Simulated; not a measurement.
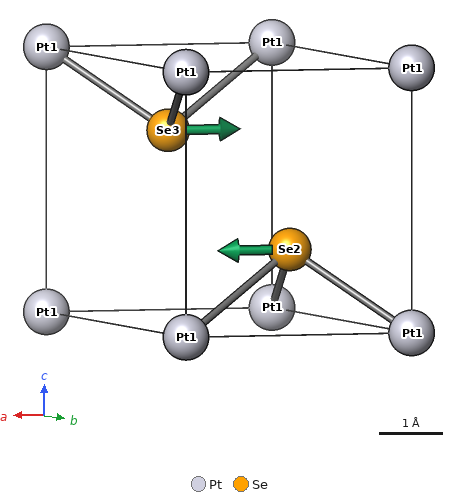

One vibrational mode of crystalline PtSe2 relaxed at 20 GPa at the zone centre. The green arrows are the displacements of the atoms (eigenvector over the root of the mass), of arbitrary overall length and sign. The picture is a ball-and-stick view of the cell of the calculation, seen from a free direction.

The calculation used an electronic-structure code, DFT PBEsol, scalar-relativistic, plane waves, PAW.

Input file:
```yaml
crystal:
  lattice:
    - [3.6598441135, 0.0, 0.0]
    - [-1.8299220567, 3.1695179761, 0.0]
    - [0.0, 0.0, 4.3032817392]
  atoms:
    - { symbol: Pt, position: [0.0, 0.0, 0.0] }
    - { symbol: Se, position: [0.3333333333, 0.6666666667, 0.2883115546] }
    - { symbol: Se, position: [0.6666666667, 0.3333333333, 0.7116884454] }
basis:
  ecutwfc: 420
kpoints:
  mp_grid: { grid: [12, 12, 8] }
hamiltonian:
  xc: pbesol
scf:
  occupations: { method: fermi_dirac, width: 0.15 }
output:
  eigenvalues: true
phonons:
  method: dfpt
  eigenvectors: true
```

Command:
```bash
dft run input.yaml --threads 1 --pin off --max-ram 3072MiB --backend cpu --events-out ev --progress --plain --runs-dir out
```

The frequencies depend somewhat on the k-mesh and the smearing.

> What mode is this, and where does it lie in the spectrum?

This is the E_g mode (doubly degenerate; one member of the set is drawn) at 181 cm⁻¹, the lowest optical level, Raman-active by symmetry. The Pt atoms stay at rest; atoms of one kind move against one another, with no net shift of their sublattice.

Time and hardware: the PBEsol phonon run behind this took 3.5 min of wall time on one thread of Intel Xeon Platinum 8259CL (Skylake/Cascade Lake), with a peak memory of 1.7 GiB. The host was shared, and the program was a development build.
